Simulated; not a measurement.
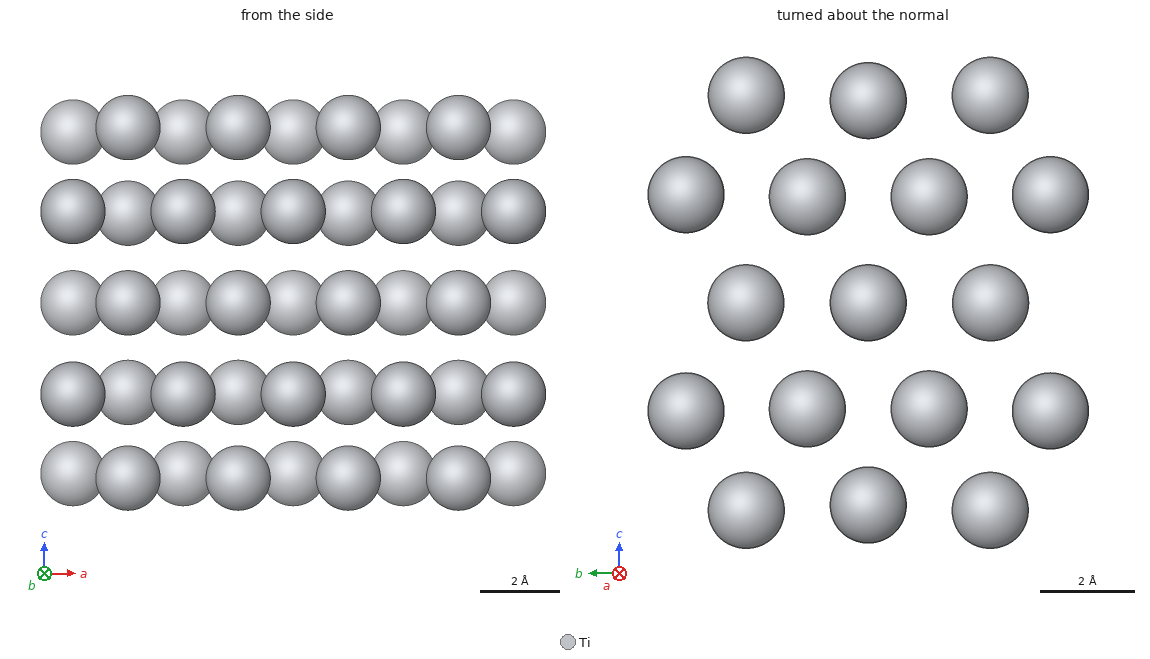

A spheres-only picture of a periodic slab, seen from the side and turned about the normal. The surface normal points up in side views; the vacuum is left out. 4×1 cells are drawn in the plane, with atoms at the edges repeated.

The cell holds 15 Ti. The slab was cut from bulk Ti (P6/mmm).

Question: How far apart are the outermost atoms along the normal?

Answer: About 9 Å from the lowest to the highest atom.

Question: What layers make up the slab, from top to bottom?

Answer: Five planes: Ti / Ti / Ti / Ti / Ti.

Question: What facet is shown?

Answer: (1 1 0).

Computational set-up: DFT PBEsol, scalar-relativistic, plane waves, PAW, a basis cut at 420 eV, a 12×5×1 k-point grid, Gaussian smearing of 0.1 eV, no spin polarisation.

Question: How large is the work function at the top and at the bottom?

Answer: 4.49 eV on both faces.

It derives from a structure based on an entry of the Materials Project, from which, or from its relaxed cell, a slab was cut. The atoms were relaxed in a fixed cell with DFT PBEsol, scalar-relativistic, plane waves, PAW.

Run time: the PBEsol relaxation behind this (15 atoms in its input) took 9.3 min of wall time on 2 threads of Intel Xeon at 2.5 GHz (Skylake/Cascade Lake), with a peak memory of 1.5 GiB. The host was shared, so the time is rough. The program was a development build.
